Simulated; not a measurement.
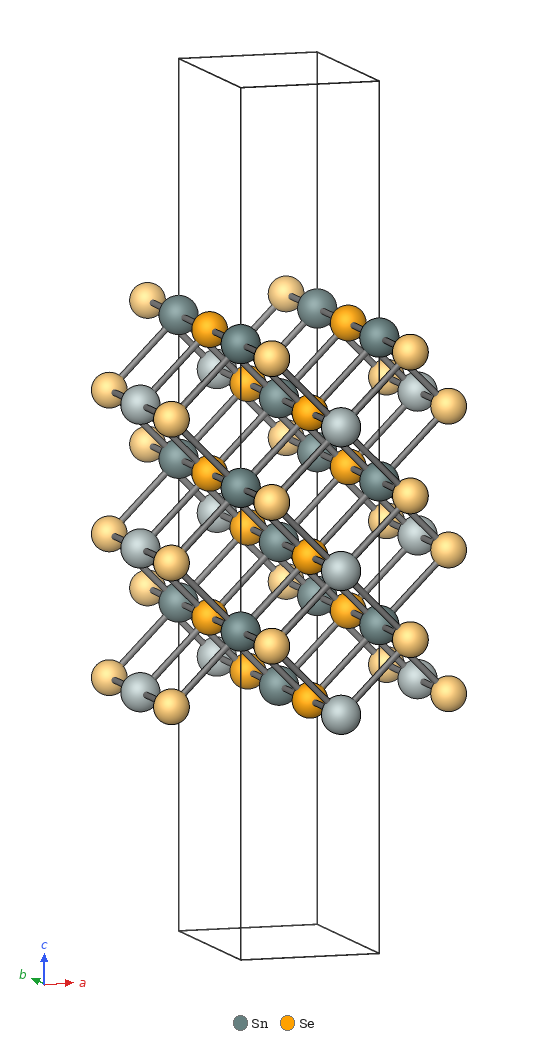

Ball-and-stick representation of a periodic structure, projected slightly off an axis. The lines enclose the simulation cell; boundary atoms appear with their images. Periodic images bonded to atoms of the box are shown as well, in fainter colours.

The formula is SnSe. One cell contains 6 Sn, 6 Se, 12 atoms in all. Sn takes three kinds of site: 2a with four Se; 2a with six Se in an octahedral arrangement; 2a with six Se in an octahedral arrangement. Se takes three kinds of site: 2b with four Sn; 2b with six Sn in an octahedral arrangement; 2b with six Sn in an octahedral arrangement. The contacts within bonding distance build SnSe layers parallel to (001).

The initial geometry was a structure based on an entry of the Crystallography Open Database, from which, or from its relaxed cell, a slab was cut. Earlier steps of the study may have refined or changed the cell and positions. It went into a calculation with the program.

At this level of theory the cell isn't at rest (forces up to 0.9 eV/Å), so its distances can differ from those at equilibrium, the more so the softer the solid.

Time and hardware: the PBEsol single point behind this (12 atoms in its input) took 2.7 min on one thread of Intel Xeon Platinum 8259CL (Skylake/Cascade Lake), with a peak memory of 1.1 GiB. The host was shared, so the time is rough. The program was a development build.
